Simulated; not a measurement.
# BeO: what the fields show

The calculation's input:

```
crystal:
  lattice:
    - [2.6575901313, 0.0, 0.0]
    - [-1.3287950656, 2.3015405666, 0.0]
    - [0.0, 0.0, 4.333627857]
  atoms:
    - { symbol: O, position: [0.6666666667, 0.3333333333, 0.375] }
    - { symbol: O, position: [0.3333333333, 0.6666666667, 0.875] }
    - { symbol: Be, position: [0.6666666667, 0.3333333333, 0.0] }
    - { symbol: Be, position: [0.3333333333, 0.6666666667, 0.5] }
hamiltonian:
  xc: pbesol
  pseudopotentials: { kind: paw }
  dispersion: d4
kpoints:
  mp_grid: { grid: [11, 11, 6] }
scf:
  occupations: { method: fermi_dirac, width: 0.05 }
output:
  forces: true
  stress: true
  eigenvalues: true
  write_density: true
  write_potential: true
  elf: true
  volumetric_format: npy
```

Command:

```sh
dft run input.yaml --threads 2 --pin off --max-ram 5120MiB --backend cpu --events-out ev --progress --plain --runs-dir out
```

Below, planes, directions and counts refer to the conventional cell (a = 2.66 Å, b = 2.66 Å, c = 4.33 Å, α = 90.00°, β = 90.00°, γ = 120.00°).

Space group P6₃mc; computed pressure about 6 GPa in this cell.

Method: the program Kohn-Sham DFT of a periodic cell, PBEsol with D4, built-in PAW.

Core electrons are frozen (PAW), and the valence fields are smoothed inside the atomic spheres.

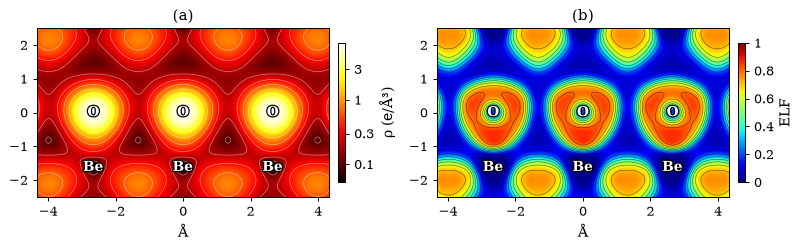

Figure 1. (a) valence electron density; (b) ELF on the (010) plane of the conventional cell.

### What does the map show?

- Atoms in the plane: O and Be.
- Atoms just off the plane (O, 0.8 Å away and Be, 0.8 Å away) can leave unmarked features too.
- Be–O (1.63 Å): ρ is about 0.98 e/Å³ halfway; the ELF peaks at about 0.85 between the atoms (a shared but strongly polarised pair).
- Between the atoms the lowest density in this plane is 0.1 e/Å³.

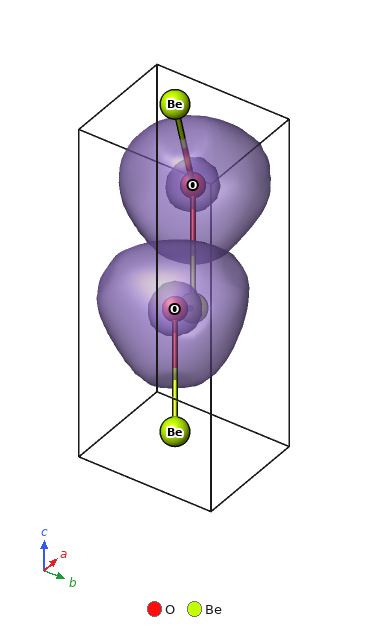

Figure 2. Isosurface of the electron localisation function at 0.65 (purple), seen at an oblique angle. Only the valence region is drawn (cores and ρ < 0.01 e/Å³ removed). Sticks mark near contacts.

### What do the ELF domains correspond to?

At this value the surface marks out two regions wrapped around O (the valence shell of each), counted in one cell of 4 atoms. Regions shared between cells count once.

### Does the calculation make it a metal, or give it a gap?

It is gapped, with a Kohn–Sham gap of 7.9 eV on the k-point mesh, an upper bound to the gap of this method.

The PBEsol+D4 single point behind this (4 atoms in its input) took 1.8 s (wall time) on 2 threads of Arm Neoverse V2, with a peak memory of 0.29 GiB. The host was shared, so the time is rough. The program was a development build.
